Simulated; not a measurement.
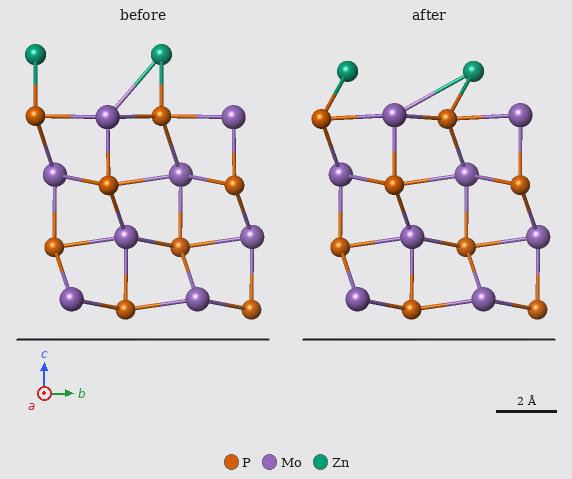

The structure of a slab of composition ZnMo$_{4}$P$_{4}$ (cut from the P-6m2 phase) before (left) and after (right) a constrained relaxation, at one scale.

Style: ball-and-stick. Shown: the 2 × 2 repeat of the cell, outlined in the plane, without the vacuum, along the a axis.

Case: Zn put at a bridge P-P site. The slab is the (1 0 1) face of MoP with Zn on it. 4 atoms are held fixed.

Level of theory: DFT PBEsol, scalar-relativistic, plane waves, PAW.

The input:
```yaml
crystal:
  lattice:
    - [3.2062346807, 0.0, 0.0]
    - [-1.6031173403, 4.2172371561, 0.0]
    - [0.0, 0.0, 25.6179833858]
  atoms:
    - { symbol: P, position: [0.4306277982, 0.8612555964, 0.3317981697] }
    - { symbol: Mo, position: [0.7167533579, 0.4335067157, 0.3453946699] }
    - { symbol: P, position: [0.147381156, 0.2947623121, 0.4133771707] }
    - { symbol: Mo, position: [0.4335067157, 0.8670134314, 0.4269736709] }
    - { symbol: P, position: [0.863372494, 0.7264424399, 0.4942956684] }
    - { symbol: Mo, position: [0.1502568392, 0.3006242783, 0.5082769365] }
    - { symbol: P, position: [0.5727659735, 0.1464113426, 0.584941518] }
    - { symbol: Mo, position: [0.8595082083, 0.7190318195, 0.5834746475] }
    - { symbol: Zn, position: [0.0727659735, 0.1464113426, 0.6653537803] }
basis:
  ecutwfc: 420
kpoints:
  mp_grid: { grid: [10, 7, 1] }
hamiltonian:
  xc: pbesol
scf:
  occupations: { method: gaussian, width: 0.1 }
output:
  forces: true
  eigenvalues: true
  write_density: true
  write_potential: true
  elf: true
  volumetric_format: npy
relax:
  adjacent_minimum: "off"
  f_tol: 0.03
  max_steps: 70
  constraints: [{ sites: [0, 1, 2, 3] }]
efield:
  axis: 3
  dipole_correction: true
  ramp_width: 0.04
```

Launched with:
```bash
dft run input.yaml --threads 2 --pin off --max-ram 5120MiB --backend cpu --events-out ev --progress --plain --runs-dir out
```

> Describe what moved and what it gained.

After 6 accepted moves (7 points after the start) the energy has fallen by 0.637 eV per cell of the calculation. Largest force component left free by the constraints: 0.96 eV/Å at the start, 0.027 eV/Å at the end. 1 step only repeated the SCF at the same geometry. The atom that moves furthest is Zn9 (1.04 Å at 57° to the normal (−c side)). Largest moves by element: Zn 1.04 Å, P 0.10 Å, Mo 0.07 Å. The cell doesn't change. Some distances before and after: Mo8–Zn9 3.577 → 2.682 Å, Mo8–Zn9 (another image) 2.766 → 3.027 Å, P7–Zn9 2.610 → 2.425 Å, Mo6–P7 2.617 → 2.543 Å. Bond angles that change, for instance: P7–Mo8–Zn9 129.8° → 153.9°, P5–Mo8–Zn9 138.5° → 119.2°, P7–Zn9–P7 75.8° → 82.8°.

Limits of the set-up: the periodic images lie only 3.2 Å apart, so the values are limited by the cell's size.

Cost: the PBEsol relaxation behind this (9 atoms in its input) took 5 min of wall time on 2 threads of Arm Neoverse V2, with a peak memory of 0.87 GiB. The host was shared, so the time is rough. The program was a development build.
